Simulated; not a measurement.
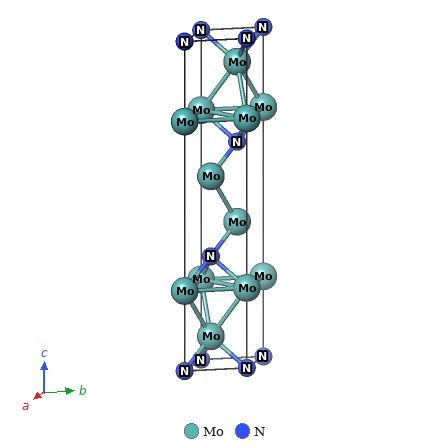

System: Mo₂N, space group R-3m (No. 166). The picture shows the conventional cell.

The given structure:
```
CELL_PARAMETERS angstrom
1.44078 0.83184 5.00210
-1.44078 0.83184 5.00210
0.00000 -1.66367 5.00210
ATOMIC_POSITIONS crystal
Mo 0.75711 0.75711 0.75711
Mo 0.24289 0.24289 0.24289
N 0.00000 0.00000 0.00000
```

Calculation: plane-wave DFT, no spin polarisation; energies at scaled volumes of the given cell, shape and fractions fixed, counted from the fit's minimum, third-order Birch-Murnaghan fit. Level: r2SCAN.

- k mesh: 11×11×11
- occupations: Fermi–Dirac
- smearing width: 0.05 eV
- potentials: built-in PAW
- wave cutoff: 500 eV
- density cutoff: 2000 eV

Describe the result: the energy against volume. The volume takes the values 11.27, 11.51, 11.75, 11.99, 12.23, 12.47, 12.71 Å³/atom.

A third-order Birch–Murnaghan fit gives V0 = 11.96 Å³/atom, B0 = 330 GPa and B′ = 4.4. The energy is 44.82 meV/atom at volume 11.27 Å³/atom and 43.94 meV/atom at 12.71 Å³/atom; the lowest computed point is at volume 11.99 Å³/atom (0.10 meV/atom).

```csv
volume (Å³/atom),energy (meV/atom)
11.27,44.82
11.51,18.21
11.75,3.72
11.99,0.10
12.23,6.25
12.47,21.16
12.71,43.94
```

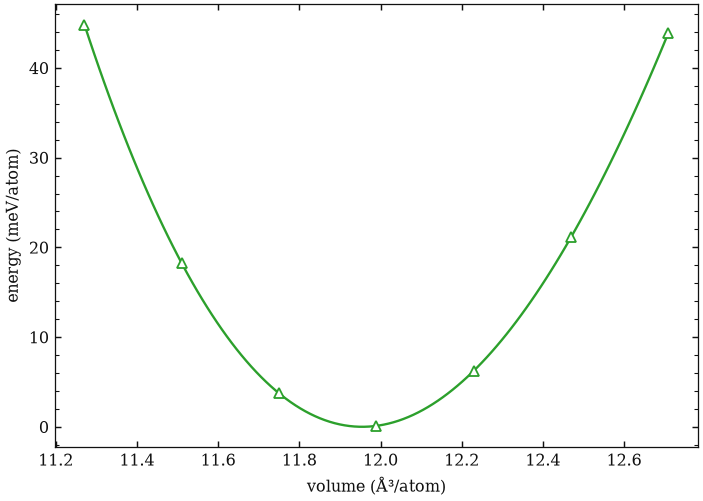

Keep in mind: the atomic fractions, and in a volume scan the shape, are frozen while scaling, which makes layered, chain and framework solids too stiff.

The r2SCAN equation of state behind this (3 atoms in its input) took 84 s on 2 threads of Intel Xeon at 2.5 GHz (Skylake/Cascade Lake). The host was shared with other jobs. The program was a development build.
